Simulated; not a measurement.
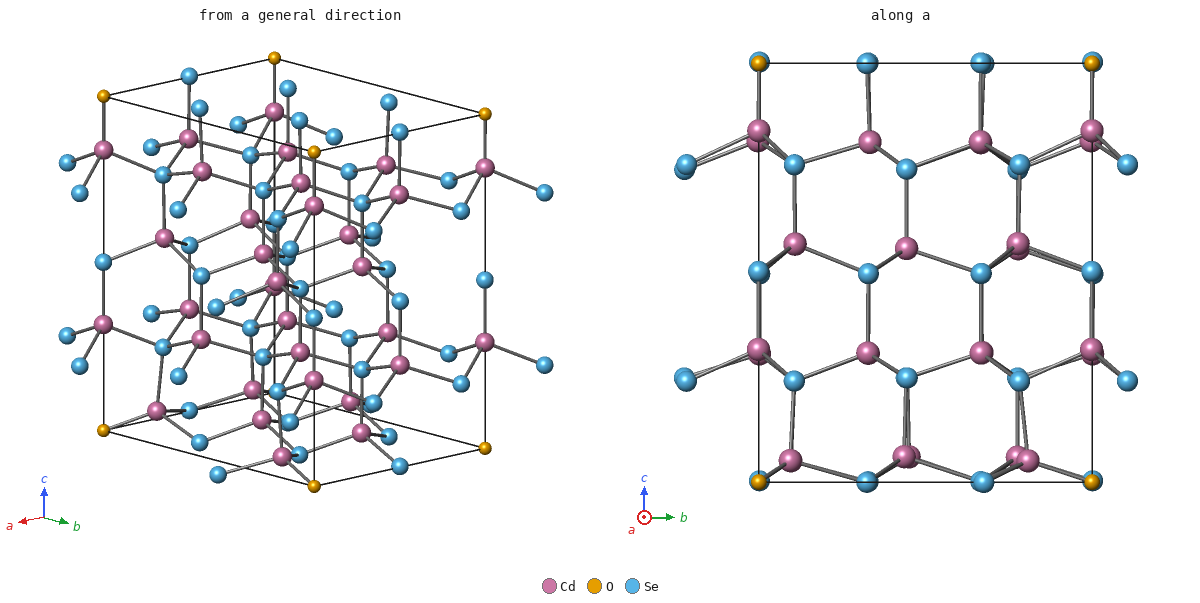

Ball-and-stick drawing of the structure, looking from a general direction and along the a axis. The outline marks the cell (the run's own, in a reduced setting). Some neighbours outside the box are added.

The composition is Cd₂₄Se₂₃O.

**What lies around Se?**

Four Cd in a distorted tetrahedral arrangement.

**What is the topology of the bonding, in broad terms?**

The bonds build a three-dimensional framework.

Its origin is a structure as deposited in the Crystallography Open Database, repeated into a supercell with a point defect put in. The atoms were relaxed in a fixed cell with the program, DFT, PBE, plane-wave PAW, scalar-relativistic.

Timing: a run of the calculation behind this took 6.1 min (wall time) on 4 threads of AMD EPYC 9R45 (Zen 5). Shared host; development build.
